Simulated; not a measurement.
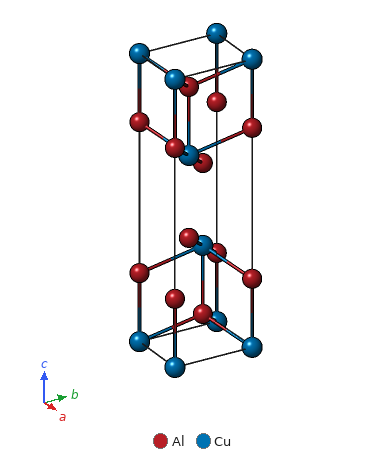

Structure drawing (ball-and-stick), viewed slightly off an axis. The wireframe shows the conventional unit cell.

Al$_{2}$Cu, space group P-3m1 (No. 164), a = 4.05 Å, b = 4.05 Å, c = 10.42 Å, α = 90.00°, β = 90.00°, γ = 120.00°.

Level of theory and settings: DFT PBEsol, scalar-relativistic, plane waves, PAW, a kinetic-energy cutoff of 420 eV, k-points about 0.14 Å⁻¹ apart, Gaussian smearing of 0.15 eV, no spin polarisation.

**Metal or not?**

No gap: in this calculation bands cross the Fermi level.

**Under what pressure is the structure?**

The computed pressure is -2.6 GPa (stretched: it would shrink). The stress isn't hydrostatic: its largest component is 4.3 GPa in size.

The structure was taken from a structure listed in the Materials Project. The crystal was then opened or pressed together across a cut. A calculation with the program used it as input.

At this level of theory the cell isn't at rest (force components up to 0.6 eV/Å), so its distances can differ from those at equilibrium, the more so the softer the solid.

Cost: the PBEsol single point behind this (9 atoms in its input) took 32 s on 2 threads of Intel Xeon Platinum 8488C (Sapphire Rapids), with a peak memory of 1.2 GiB. Command: `dft run input.yaml --threads 2 --pin off --max-ram 5120MiB --backend cpu --events-out ev --progress --plain --runs-dir out`. The host was shared, and the program was a development build.
